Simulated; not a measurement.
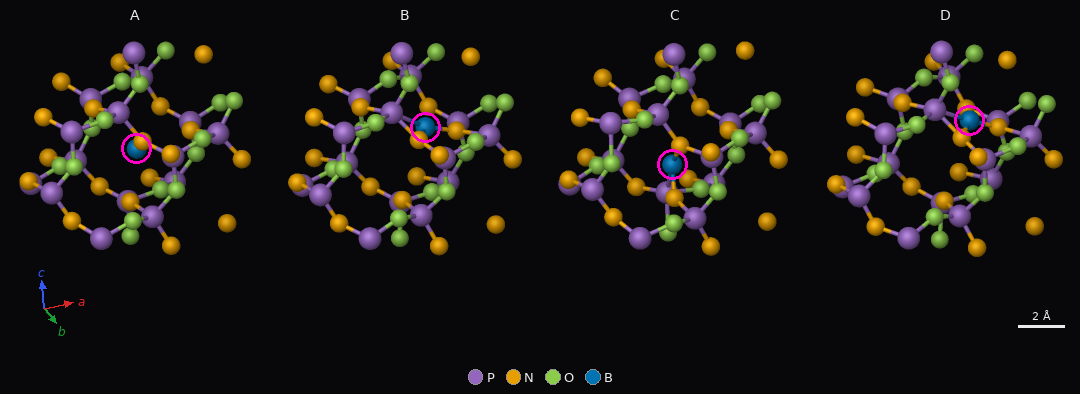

4 geometries from a converged minimum-energy path of a defect cell of composition BP8N8O8 (cell charge +1) (25 atoms in the cell), shuffled. Style: ball-and-stick. Shown: the atoms within 5.4 Å of the middle of the path, from a free direction. The moving atom is ringed, with any periodic copies. Bonds to atoms that aren't drawn are left out.

All numbers below come from DFT PBE, scalar-relativistic, plane waves, PAW. Run with plane-wave cutoff 420 eV; k-point mesh 2 × 2 × 2; Gaussian smearing 0.02 eV; 5 movable images; climbing image.

### Which of them lies highest in energy?

A. In order along the path, whose images run from 0 to 6: C (image 1, +0.08 eV), A (image 3, +1.37 eV), B (image 5, +0.41 eV), D (image 6, 0.00 eV). The B atom travels furthest, 2.37 Å from end to end, along [3 −1 3], on a path that bends up to 0.46 Å away from the straight line. At the highest image its nearest neighbour (N) is 1.49 Å away, against 1.44 Å at the start, and the surrounding atoms stand up to 0.24 Å off the mean of their end positions. Breaking: B–N (1.44 → 3.71 Å), B–P (2.01 → 4.33 Å). Forming: B–N (3.19 → 1.52 Å).

Limits of the set-up: the periodic images lie only 6.7 Å apart, so the values are limited by the cell's size; the cell is charged, on a uniform background, and energies carry no finite-size correction.

Timing: the PBE path search behind this (25 atoms in its input) needed 15 min of wall time on 4 threads of Intel Xeon at 2.5 GHz (Skylake/Cascade Lake), with a peak memory of 1.5 GiB. Command: `dft run input.yaml --threads 4 --pin off --max-ram 8192MiB --backend cpu --events-out ev --progress --plain --runs-dir out`. The host was shared with other jobs. The program was a development build.
